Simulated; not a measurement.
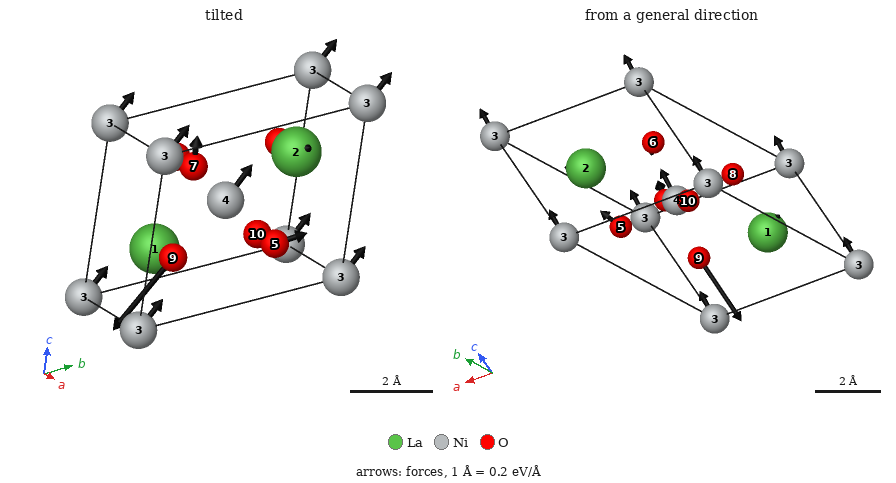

Spheres-only representation of a periodic structure, projected slightly off an axis and from a general direction. One simulation cell is outlined, and atoms on its boundary appear in each equivalent place. The arrows are the computed forces on the atoms.

System: LaNiO3. Results below were computed with an electronic-structure code, DFT PBE, scalar-relativistic, plane waves, PAW; the settings were E_cut = 420 eV, a 6×6×6 k-point mesh, Gaussian smearing of 0.05 eV, collinear spins.

Has this structure been optimised to equilibrium?

No. The atoms still feel forces of up to about 0.42 eV/Å, far above a usual threshold of 0.01 to 0.03 eV/Å.

Which atom is furthest from force balance?

O9, about 0.42 eV/Å.

The structure was taken from a structure as deposited in the Crystallography Open Database. The cell was then strained or its atoms displaced on purpose. A calculation with the program used it as input.

Cost: the PBE single point behind this (10 atoms in its input) took 61 s (wall time) on 4 threads of Arm Neoverse V2, with a peak memory of 1.2 GiB. The host was shared, so the time is rough. The program was a development build.
